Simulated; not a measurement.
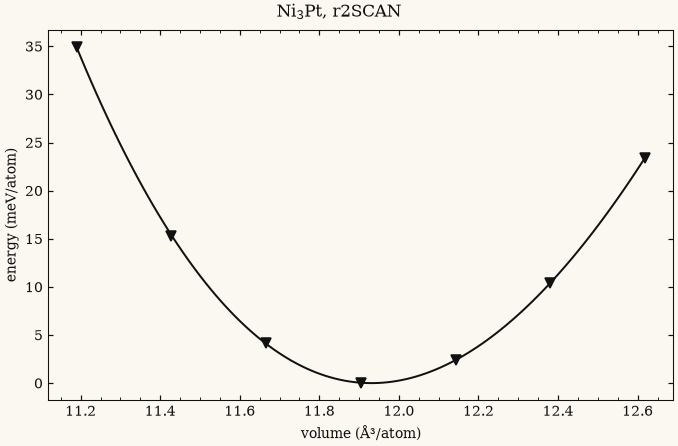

The plot gives the computed energy against volume for Ni₃Pt, space group Pm-3m (No. 221).

The given structure:
```cif
data_structure
_symmetry_space_group_name_H-M 'P 1'
_symmetry_Int_Tables_number 1
_cell_length_a 3.6246
_cell_length_b 3.6246
_cell_length_c 3.6246
_cell_angle_alpha 90.000
_cell_angle_beta 90.000
_cell_angle_gamma 90.000
_cell_volume 47.62
loop_
_atom_site_label
_atom_site_type_symbol
_atom_site_fract_x
_atom_site_fract_y
_atom_site_fract_z
_atom_site_occupancy
Pt1 Pt 0.00000 0.00000 0.00000 1
Ni1 Ni 0.50000 0.50000 0.00000 1
Ni2 Ni 0.00000 0.50000 0.50000 1
Ni3 Ni 0.50000 0.00000 0.50000 1
```

Calculation: all-electron LAPW DFT, collinear spins; energies at scaled volumes of the given cell, shape and fractions fixed, counted from the fit's minimum, third-order Birch-Murnaghan fit. Level: r2SCAN, collinear spin.

```csv
setting,value
k mesh,7×7×7
occupations,Fermi–Dirac
smearing width,0.05 eV
potentials,"all electron LAPW, scalar relativistic"
program settings,basis error eV/atom 0.002
```

This calculation gives: equilibrium volume 11.93 Å³/atom and bulk modulus 213 GPa.

Now Pt is replaced by Mn on all its sites, which gives MnNi₃ in the same structure. How do these quantities change?

The equilibrium volume falls from 11.93 to 11.16 Å³/atom (−6.5 %) and the bulk modulus falls from 213 to 179 GPa (−16 %).

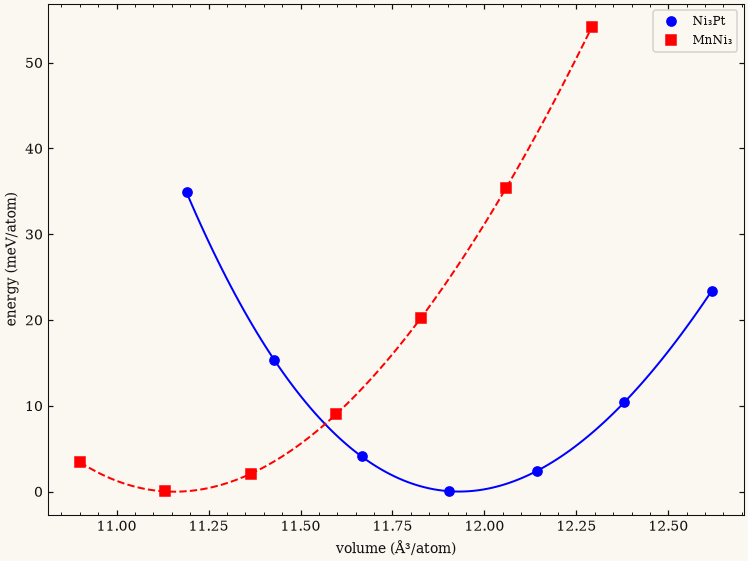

The two results together.

For Ni₃Pt, limits of the calculation: spin-orbit coupling left out, heavy elements.

V0 and the bulk modulus come from third-order Birch–Murnaghan fits.

Of two timed runs behind this (r2SCAN equation of state; inputs of 4 atoms), the shorter took 2.4 min of wall time and the longer 43 min, on 4 threads of Arm Neoverse V1 or Arm Neoverse V2. The hosts were shared, and the program was a development build.
